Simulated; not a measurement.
## Electronic structure of MgS in real space

Input file:

```
crystal:
  lattice:
    - [-2.0173112034, 3.494085499, -6.43229418]
    - [-2.0173112034, 3.494085499, 6.43229418]
    - [8.0692448136, 0.0, 0.0]
  atoms:
    - { symbol: Mg, position: [0.9180312677, 0.4149254568, 0.3278385314] }
    - { symbol: Mg, position: [0.4141020843, 0.9155281475, 0.3263120406] }
    - { symbol: Mg, position: [0.923652212, 0.4220879554, 0.8271612208] }
    - { symbol: Mg, position: [0.4227333461, 0.9078788201, 0.8310444658] }
    - { symbol: Mg, position: [0.8303041454, 0.8345311555, 0.158161775] }
    - { symbol: Mg, position: [0.3503933476, 0.3420331992, 0.1710972549] }
    - { symbol: Mg, position: [0.8404314254, 0.8428561212, 0.6755482866] }
    - { symbol: Mg, position: [0.3236270008, 0.3212503655, 0.6694779866] }
    - { symbol: S, position: [0.1486545739, 0.5257836857, 0.1655972499] }
    - { symbol: S, position: [0.6392864262, 0.0208304478, 0.1643282284] }
    - { symbol: S, position: [0.1324266569, 0.5075397823, 0.6532154479] }
    - { symbol: S, position: [0.6441269628, 0.0273220869, 0.6672219916] }
    - { symbol: S, position: [0.7298472311, 0.6112219158, 0.341119128] }
    - { symbol: S, position: [0.2256152472, 0.0996978511, 0.3410322957] }
    - { symbol: S, position: [0.7233326343, 0.6036920326, 0.8300328769] }
    - { symbol: S, position: [0.2349619508, 0.1071883732, 0.8475799445] }
basis:
  ecutwfc: 420
kpoints:
  mp_grid: { grid: [4, 4, 4] }
hamiltonian:
  xc: pbe
scf:
  occupations: { method: fermi_dirac, width: 0.02 }
output:
  forces: true
  stress: true
  eigenvalues: true
  populations: true
  write_density: true
  write_potential: true
  elf: true
  volumetric_format: npy
```

Run with:

```sh
dft run input.yaml --threads 4 --pin off --max-ram 5120MiB --backend cpu --events-out ev --progress --plain --runs-dir out
```

Below, planes, directions and counts refer to the conventional cell (a = 7.59 Å, b = 7.59 Å, c = 8.07 Å, α = 105.41°, β = 105.41°, γ = 115.80°).

Space group P1; a cell that goes back to a database of computed crystals (as listed there, or changed since), not necessarily the ambient phase; not relaxed (largest force 0.7 eV/Å).

Theory: DFT PBE, scalar-relativistic, plane waves, PAW.

In a PAW calculation such maps are meaningful between the atoms, not at the nuclei.

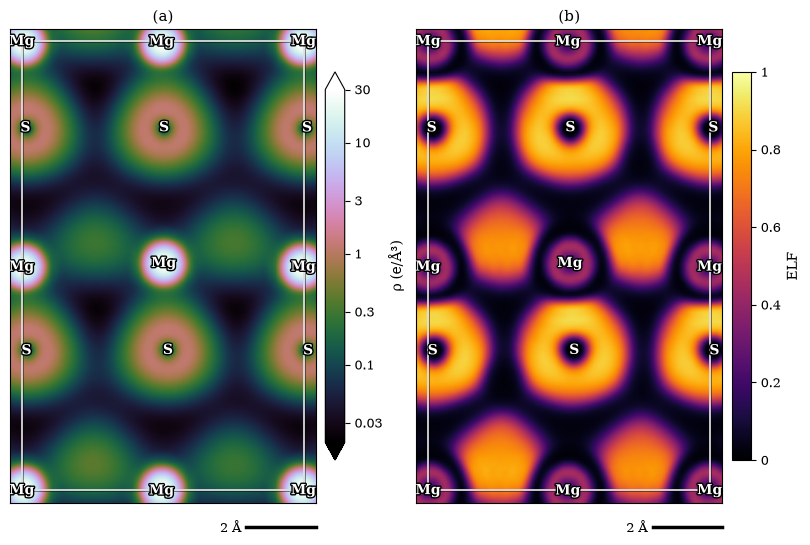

Figure 1. (a) valence charge density (pseudo); (b) electron localisation function on the (110) plane of the conventional cell.

### Interpret the plot.

- Atoms in the plane: Mg and S.
- Mg–S (2.40 Å): ρ is about 0.4 e/Å³ halfway; the ELF peaks at about 0.90 in the valence shell of S, 0.8 Å from its nucleus, and falls to about 0.05 next to Mg (an ionic contact with no shared pair).
- Mg–S (2.47 Å): ρ at the midpoint is about 0.36 e/Å³; the ELF peaks at about 0.90 in the valence shell of S, 0.9 Å from its nucleus, and falls to about 0.05 next to Mg: an ionic contact with no shared pair.
- Mg–S (2.49 Å): the density is about 0.34 e/Å³ at the midpoint; the ELF peaks at about 0.90 in the valence shell of S, 0.9 Å from its nucleus, and falls to about 0.05 next to Mg (a largely ionic contact).
- Between the atoms the lowest density in this plane is 0.02 e/Å³.

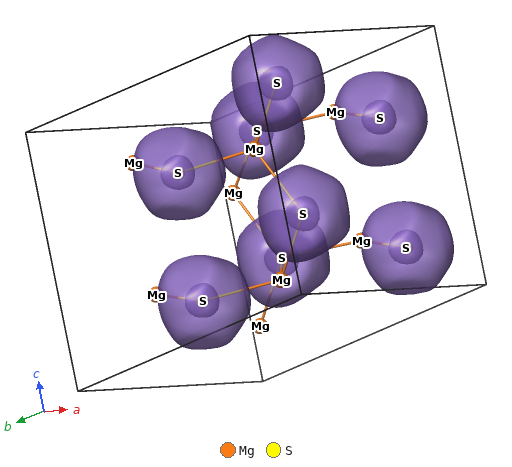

Figure 2. Isosurface of the electron localisation function at 0.65 (purple), seen at an oblique angle. Core shells and regions of very low density are left out. Sticks mark near contacts.

### Where are the electrons localised?

The ELF exceeds this value in eight regions wrapped around S (the valence shell of each), counted in one cell of 16 atoms. Regions shared between cells count once. Profiles from the grid: Mg–S (2.38 Å): the ELF peaks at about 0.90 in the valence shell of S, 0.9 Å from its nucleus, and falls to about 0.10 next to Mg: an ionic contact with no shared pair. Mg–S (2.42 Å): the ELF peaks at about 0.90 in the valence shell of S, 0.9 Å from its nucleus, and falls to about 0.05 next to Mg (a closed-shell, largely ionic contact).

### Does the calculation give a band gap?

It is gapped, with a Kohn–Sham gap of 3.4 eV on the k-point mesh (the band edges may lie off the mesh, which would make the gap smaller).

Run time: the PBE single point behind this (16 atoms in its input) took 26 s (wall time) on 4 threads (processor not recorded). The program was a development build.
